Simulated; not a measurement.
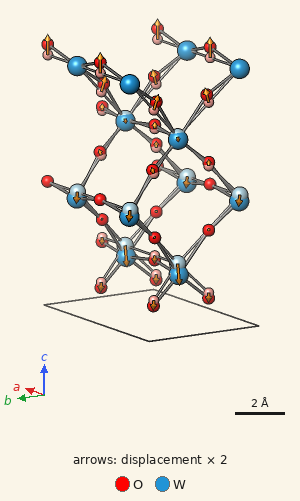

A relaxation of a slab of composition WO$_{3}$ (cut from the P4/nmm phase). The starting structure is drawn faded, the final one solid; orange arrows show the displacements, 2 times their true length.

Style: ball-and-stick. Shown: the 2 × 1 repeat of the cell, outlined in the plane, without the vacuum (origin shifted), from a free direction.

The slab is the (1 0 0) face of WO3.

Theory: DFT PBE, scalar-relativistic, plane waves, PAW. (plane-wave cutoff 420 eV; k-point mesh 7 × 5 × 1; occupations gaussian; smearing width 0.05 eV; no spin polarisation; dipole correction; atoms relaxed in a fixed cell; force threshold 0.02 eV/Å; at most 60 steps)

Describe the change and its energy.

Over 8 geometry steps the energy falls by 3.702 eV per cell of the calculation. Largest force component: 6.6 eV/Å at the start, 0.0074 eV/Å at the end. The largest move relative to the layer's centre is that of a W atom, 0.47 Å at 9° to the normal (−c side). Largest moves by element: W 0.47 Å, O 0.45 Å. The cell doesn't change. Some distances before and after: O–W 1.909 → 2.217 Å, O–W 1.909 → 2.186 Å, O–W 1.909 → 1.754 Å, O–W 1.752 → 1.857 Å. Among the angles between lasting bonds that change: O–W–O 180.0° → 152.4°, W–O–W 180.0° → 152.4°, O–W–O 88.8° → 110.9°. Cost: 3.2 min on 4 threads of Arm Neoverse V2, with other jobs on the host, peak memory 1.3 GiB.
